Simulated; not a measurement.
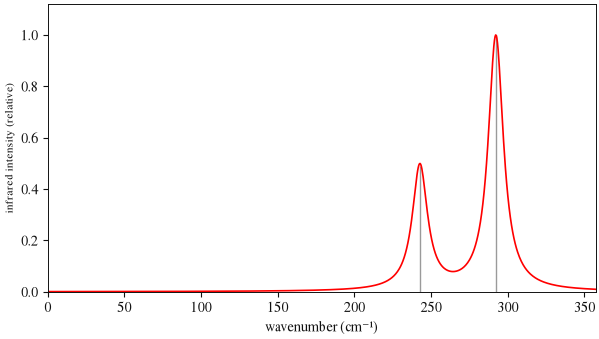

The picture above shows the infrared spectrum of the zone-centre phonons for FeO, space group R-3m (No. 166). Lines are broadened by Lorentzians of 12 cm⁻¹ full width; the spectrum is scaled to its strongest line. These are zero-field (TO) frequencies; inactive modes don't show.

Starting cell:
```xyz
2
Lattice="1.5845 0.9148 2.4828 -1.5845 0.9148 2.4828 0.0000 -1.8297 2.4828" Properties=species:S:1:pos:R:3 pbc="T T T"
Fe    0.0000    0.0000    0.0000
O     0.0000    0.0000    3.7242
```

How it was computed, with an electronic-structure code: infrared-active and silent optical phonons at the zone centre of an insulator with atoms at rest in the given cell, intensity summed over the level, zero macroscopic field, imaginary frequencies are negative; PAW. Level: PBE+U, collinear spin. Hubbard U_eff: Fe d 5.3 eV. The state reached is ferromagnetic.

wave cutoff 420 eV; k mesh 12×12×12; occupations Gaussian; smearing width 0.02 eV; pressure 0 GPa.

Which are the strongest infrared lines?

Answer. The strongest infrared line is at 292.2 cm⁻¹, followed by 242.7 (49 % of it).

Note: another magnetic order may lie lower; magnetic order settling ended; state may not be the lowest.

A run of the PBE+U phonon calculation behind this took 8.8 min of wall time on one thread of Arm Neoverse V2, with a peak memory of 1.4 GiB. Launch command: `dft run input.yaml --threads 1 --pin off --max-ram 3072MiB --backend cpu --events-out ev --progress --plain --runs-dir out`. The host was shared, and the program was a development build.
